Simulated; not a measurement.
Single-point calculation, with input and output: TiAl

TiAl (2 atoms in the cell), computed with DFT PBEsol, scalar-relativistic, plane waves, PAW, no spin polarisation.

The structure derives from an entry of the Crystallography Open Database. Figures and captions count atoms from 1; the log counts them from 0 in places.

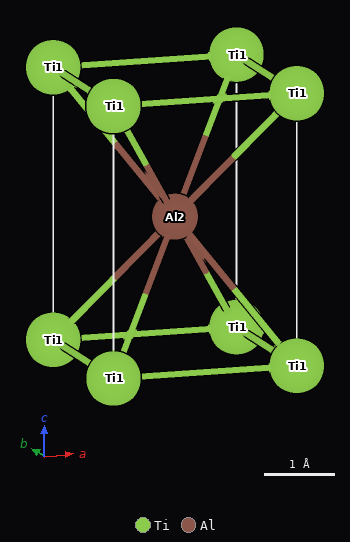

The input geometry (ball-and-stick view of the cell of the calculation, seen at an oblique angle; atoms are numbered from 1 in the order of the input). An atom can appear more than once, as a periodic image.

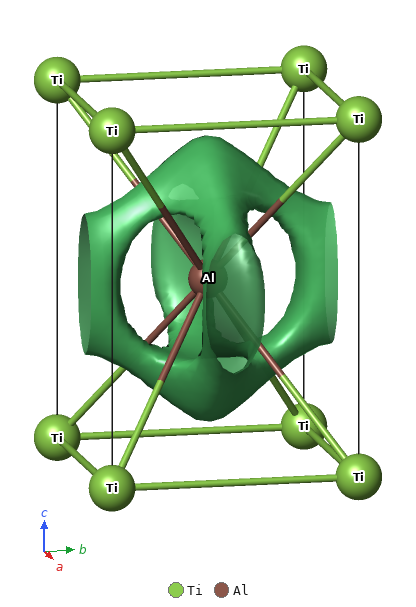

Isosurface of the electron localisation function at 0.65 (green), seen slightly off an axis. Only the valence region is drawn (cores and ρ < 0.01 e/Å³ removed). Sticks mark near contacts. The outline is the cell set on symmetry axes. The ELF exceeds this value in sheets that run through the cell in two directions, counted in one cell of 2 atoms. Profiles from the grid: Al–Al (2.80 Å): the ELF peaks at about 0.70 between the atoms. Ti–Ti (2.80 Å): the ELF is about 0.30 at the midpoint; no shared electron pair. The plotted fields are those of the smooth pseudo-waves, so they aren't physical inside the PAW spheres.

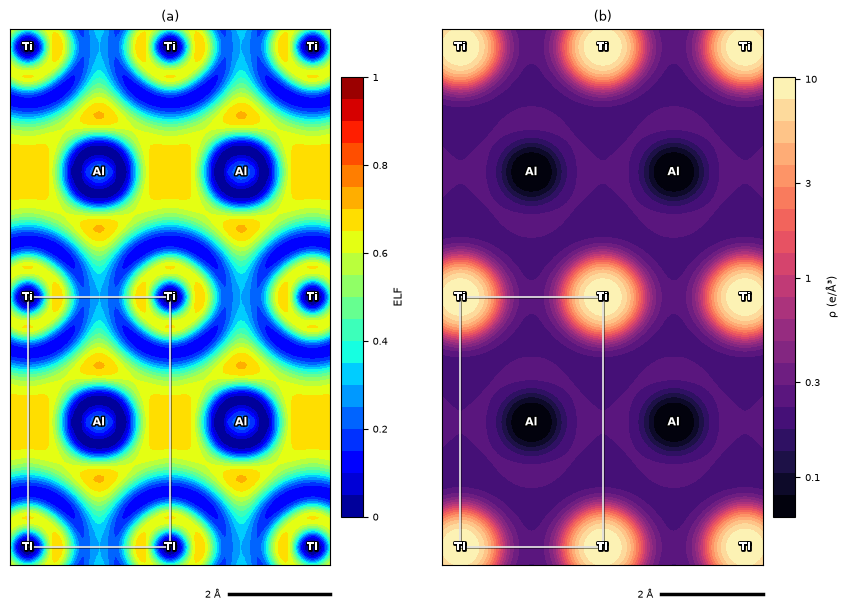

(a) ELF; (b) valence pseudo-density on the (101) plane of the conventional cell. Atoms in the plane: Ti and Al. Al–Al (2.80 Å): ρ is about 0.23 e/Å³ halfway; the ELF peaks at about 0.70 between the atoms. Ti–Ti (2.80 Å): the density is about 0.23 e/Å³ at the midpoint; the ELF is about 0.30 at the midpoint (no shared electron pair). Ti–Al (2.83 Å): the density is about 0.21 e/Å³ at the midpoint; the ELF is about 0.35 at the midpoint, as expected for metallic bonding. Away from the nuclei the density in this plane falls to 0.19 e/Å³ at its lowest. The strong features right at Ti lie inside the PAW spheres (semicore, d or f shells) and say nothing about bonding.

The input that produced these results follows, with the program's output.

Input:
```yaml
crystal:
  lattice:
    - [2.7951585984, 0.0, 0.0]
    - [0.0, 2.7951585984, 0.0]
    - [0.0, 0.0, 4.038740475]
  atoms:
    - { symbol: Ti, position: [0.0, 0.0, 0.0] }
    - { symbol: Al, position: [0.5, 0.5, 0.5] }
basis:
  ecutwfc: 420
kpoints:
  mp_grid: { grid: [22, 22, 16] }
hamiltonian:
  xc: pbesol
scf:
  occupations: { method: gaussian, width: 0.15 }
output:
  forces: true
  stress: true
  eigenvalues: true
  write_density: true
  write_potential: true
  elf: true
  volumetric_format: npy
```

Launched with:
```bash
dft run input.yaml --threads 2 --pin off --max-ram 5120MiB --backend cpu --events-out ev --progress --plain --runs-dir out
```

Log:
```
Engine: dft, x86_64-unknown-linux-gnu
Pseudopotentials: kind: paw
Pseudopotential: Ti, paw, valence charge 12, recommended cutoff 420 eV (normal), Ti.paw
Pseudopotential: Al, paw, valence charge 3, recommended cutoff 420 eV (normal), Al.paw
Functional definition: PBEsol
  exchange = pbesol_x
  correlation = pbesol_c
Crystal: 2 atoms, lattice volume = 31.554 Å³
Basis set: ecut = 420 eV, 617 PW (Γ), exchange–correlation on 40×40×54 points (8 copies of the dense FFT grid, shifted against one another)
Bands: 12, of which v1, the nominal top of the filled ones, is band 8 counted from 1 (7 counted from 0)
Symmetry: 16 space group operations
Space group: P4/mmm (ITA 123), of the structure as read, at distance tolerance 3.2e-5 Å
k-points: 702 of 7744
Non-local potential: Ti, projectors of the file, l = 0: 3, l = 1: 2, l = 2: 3, l = 3: 1
Non-local potential: Al, projectors of the file, l = 0: 2, l = 1: 2, l = 2: 1
PAW form: soft (Blöchl's): semilocal exchange-correlation on the pseudo side does not see the compensation charge
PAW frozen core: Ti, regenerated for the run's functional, and the local potential with it (the file was generated under x = pbe(κ = 0.804, μ = 0.2195149727645171), c = pbe(β = 0.06672455060314922))
PAW frozen core: Al, regenerated for the run's functional, and the local potential with it (the file was generated under x = pbe(κ = 0.804, μ = 0.2195149727645171), c = pbe(β = 0.06672455060314922))
PAW one-centre angular grid: Ti, 590 points (default); XC on 64 Gauss nodes
PAW one-centre angular grid: Al, 110 points (default); XC on 64 Gauss nodes
Initial density: superposition of atomic densities (neutral atoms: chi_scale 0, normalization atom), corrected by the library's trained network
Initial wavefunctions: pseudopotential atomic-orbital guess
Functional: x = pbesol(κ = 0.804, μ = 0.12345679012345678), c = pbesol(β = 0.046)
SCF iter   1: F=—  HF=-2999.277445 eV  |F-HF|=—  |Δ(HF+E_count)|=         —  Δρ=4.46e-3  dr2=4.88e-3  ethr=1.77e-3  ⟨swp⟩=4.9  Hψ=41930  notcnv=0
preconditioner: auto → none  [metal: Δε(μ)=0.004 eV  Ē_g=5.422 eV  σ=0.150 eV  W_gap=0.01  n_scr=6 (ndim 8)  ℏωp=17.5 eV  f_vac=0.000  D(μ)=1.81/eV (n_scr^D=20)  sad-step TF]
SCF iter   2: F=—  HF=-2999.276202 eV  |F-HF|=—  |Δ(HF+E_count)|=   1.24e-3  Δρ=2.22e-3  dr2=2.07e-3  ethr=3.25e-5  ⟨swp⟩=1.4  Hψ=14941  notcnv=0
SCF iter   3: F=—  HF=-2999.275738 eV  |F-HF|=—  |Δ(HF+E_count)|=   4.64e-4  Δρ=3.83e-4  dr2=4.72e-5  ethr=1.38e-5  ⟨swp⟩=2.2  Hψ=11240  notcnv=0
SCF iter   4: F=—  HF=-2999.275762 eV  |F-HF|=—  |Δ(HF+E_count)|=   2.48e-5  Δρ=1.19e-4  dr2=4.38e-6  ethr=3.15e-7  ⟨swp⟩=2.1  Hψ=11100  notcnv=0
SCF iter   5: F=—  HF=-2999.275762 eV  |F-HF|=—  |Δ(HF+E_count)|=   3.63e-7  Δρ=2.91e-5  dr2=2.13e-7  ethr=2.92e-8  ⟨swp⟩=1.2  Hψ=8666  notcnv=0
SCF iter   6: F=-2999.275762 eV  HF=-2999.275762 eV  |F-HF|=2.03e-10  |Δ(HF+E_count)|=  2.83e-10  Δρ=3.64e-6  dr2=2.02e-9  ethr=6.67e-10  ⟨swp⟩=6.7  Hψ=36685  notcnv=0
SCF 1 converged in 6 iterations: F = -2999.275762 eV  dr2 = 2.02e-9
  greatest PAW one-centre occupation: 0.999 electrons in one spin orbital (limit 2), on the Ti atom at site 0 (counted from 0), in its partial waves of l = 0
SCF converged after 6 iterations
Free energy (F): -2999.275762 eV
Harris-Foulkes:  -2999.275762 eV  (|F-HF|=2.03e-10)
Internal energy: -2999.255105 eV  (E = F + TS)
E sigma→0 (E₀):  -2999.265434 eV
Entropy (-TS):   -0.020657 eV (-10.328 meV/atom)
Fermi energy:    11.250345 eV
--- Per-component energies (eV) ---
  E_band       = -159.203315
  E_kinetic    = 297.401904
  E_local      = -1064.900240  (includes V_loc(G=0)·N_el)
  E_nonlocal   = 20.572647
  E_hartree    = 457.264098
  E_xc         = -136.991846
  E_vxc        = -151.819814  (∫ρ·V_xc dr)
  E_paw        = -1477.929875  (= ΣΔE_a)
  E_vpaw       = -174.985181  (= ΣTr[D̂ρ^β])
  E_aug_tail   = 0.000116  (compensation charges beyond the density's cutoff)
  E_ewald      = -1094.830433
  E_core_change = 0.158523  (= ΣΔE_core)
  E_smearing   = -0.020657  (= −TS)
  E_closure    = 0.000000  (closes the sum)
  Σ components = -2999.275762   (vs F -2999.275762, Δ=0.00e0)
--- Forces (eV/Å), atoms counted from 1 ---
  atom   1  Ti     0.00000000     0.00000000     0.00000000
  atom   2  Al     0.00000000    -0.00000000     0.00000000
  max |Σ_I F_I| component: 9.86e-32 eV/Å
--- Stress (GPa, compression-positive) ---
        0.026179       0.000000       0.000000
        0.000000       0.026179       0.000000
        0.000000       0.000000      -0.018048
  P = ⅓ Tr σ = 0.0114 GPa (0.114 kbar)
--- Band table (eV; the first three rows and the last of 702) ---
  k-point 0: bands = ["-45.0549", "-21.5619", "-21.0997", "-21.0997", "2.0959", "9.3055", "10.3699", "10.9020", "13.4901", "13.4901", "14.6597", "17.6109"]
  k-point 1: bands = ["-45.0549", "-21.5627", "-21.0997", "-21.0997", "2.1328", "9.1339", "10.3762", "10.9902", "13.4747", "13.4747", "14.6603", "17.7301"]
  k-point 2: bands = ["-45.0548", "-21.5649", "-21.0997", "-21.0997", "2.2424", "8.7118", "10.3943", "11.1772", "13.4316", "13.4316", "14.6618", "18.0672"]
  k-point 701: bands = ["-44.9231", "-21.5531", "-21.5531", "-21.4480", "8.6275", "8.9326", "8.9326", "13.1945", "13.4471", "13.9496", "15.5272", "15.5272"]
```

Results in brief:

| quantity | value |
| --- | --- |
| outcome | converged |
| space group (tolerance 0.01 Å) | P4/mmm (123) |
| electrons treated | 15 |
| free energy | −2999.2758 eV |
| Fermi energy | 11.250 eV |
| gap on the k-point mesh | none (metallic) |
| pressure | 0.01 GPa |
| largest force (length of the vector) | under 0.001 eV/Å |
| hardware | 2 threads of Intel Xeon @ 2.50GHz (Skylake/Cascade Lake), 192 GiB of memory available, shared host |
| wall time | 11 s (CPU time 20 s) |
| peak memory | 0.58 GiB |
